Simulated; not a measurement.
Consider CsH.

```cif
data_structure
_symmetry_space_group_name_H-M 'P 1'
_symmetry_Int_Tables_number 1
_cell_length_a 6.8861
_cell_length_b 6.8861
_cell_length_c 6.8861
_cell_angle_alpha 90.000
_cell_angle_beta 90.000
_cell_angle_gamma 90.000
_cell_volume 326.52
loop_
_atom_site_label
_atom_site_type_symbol
_atom_site_fract_x
_atom_site_fract_y
_atom_site_fract_z
_atom_site_occupancy
Cs1 Cs 0.00000 0.00000 0.00000 1
Cs2 Cs 0.50000 0.50000 0.00000 1
Cs3 Cs 0.50000 0.00000 0.50000 1
Cs4 Cs 0.00000 0.50000 0.50000 1
H1 H 0.50000 0.00000 0.00000 1
H2 H 0.00000 0.50000 0.00000 1
H3 H 0.00000 0.00000 0.50000 1
H4 H 0.50000 0.50000 0.50000 1
```

Space group Fm-3m; changed on purpose from its base cell (strain +0.080 along x and y, +0.080 along z, atoms carried along).

Level of theory: DFT r2SCAN, scalar-relativistic, plane waves, PAW.

Question: What will maps of the valence pseudo-density and electron localisation function show?

Answer: Cs–H (3.44 Å): the density is about 0.06 e/Å³ at the midpoint; the ELF climbs to about 1 towards the hydrogen.

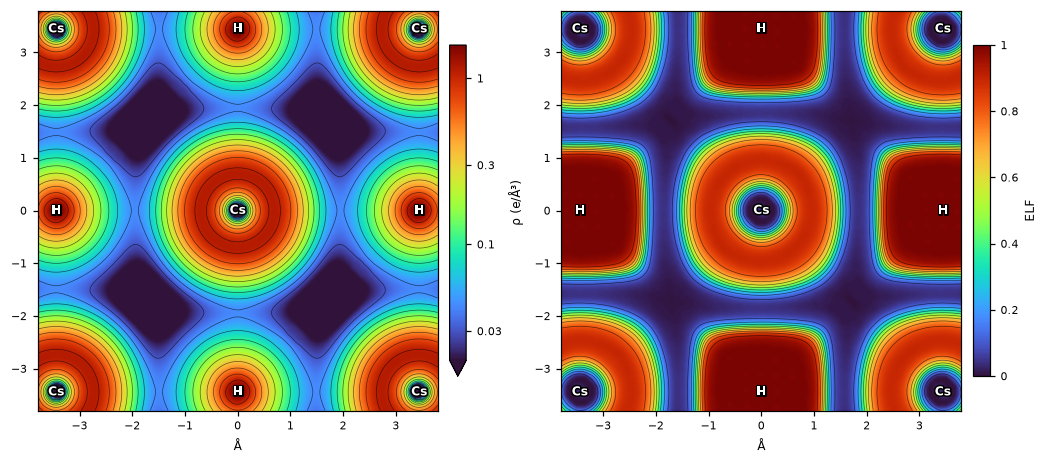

Computed valence pseudo-density and electron localisation function on the (001) plane of the conventional cell, in this order. 

In a PAW calculation such maps are meaningful between the atoms, not at the nuclei.

Time and hardware: the r2SCAN single point behind this (2 atoms in its input) took 3.6 s of wall time on one thread of Arm Neoverse V1, with a peak memory of 0.48 GiB. Command: `dft run input.yaml --threads 1 --pin off --max-ram 2560MiB --backend cpu --events-out ev --progress --plain --runs-dir out`. The host was shared with other jobs. The program was a development build.
